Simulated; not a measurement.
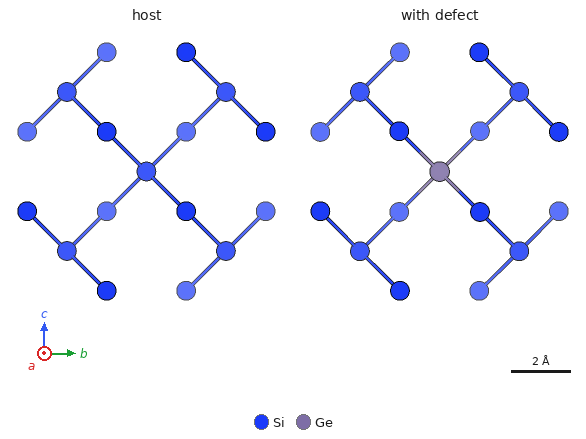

Left: perfect Si. Right: the same region with one point defect, after relaxing the atoms in a supercell of 32 sites. The picture is a ball-and-stick view of the atoms within 4.6 Å of one point, in a slice 3.4 Å thick across the line of sight, seen along the a axis.

The calculation used an electronic-structure code, DFT PBEsol, scalar-relativistic, plane waves, PAW. Set-up: plane-wave cutoff 420 eV; k-point mesh 3 × 3 × 3; occupations gaussian; smearing width 0.02 eV; collinear spin. The cell is small and the k-mesh coarse, so the numbers are rough. A uniform background neutralises the charged cell. The axes drawn are those of the host's conventional cell.

Question: Which defect is it?

Answer: A silicon atom is replaced by germanium.

The charge state of the cell is −1.

Question: How does the lattice respond?

Answer: In the host the Si atom has 4 Si at 2.35 Å; the Ge atom ends with 4 Si at 2.39 Å. Of the host's atoms, a silicon atom moves furthest from its site, by 0.04 Å.

Wall-clock times with 32 atoms in the input, where recorded: PBEsol single point, 5.3 s; PBEsol relaxation, 6.1 min. They ran on 4 threads of Arm Neoverse V2. The times give a sense of scale, and aren't a controlled comparison. The machines were shared, so the times are rough. The program was a development build.
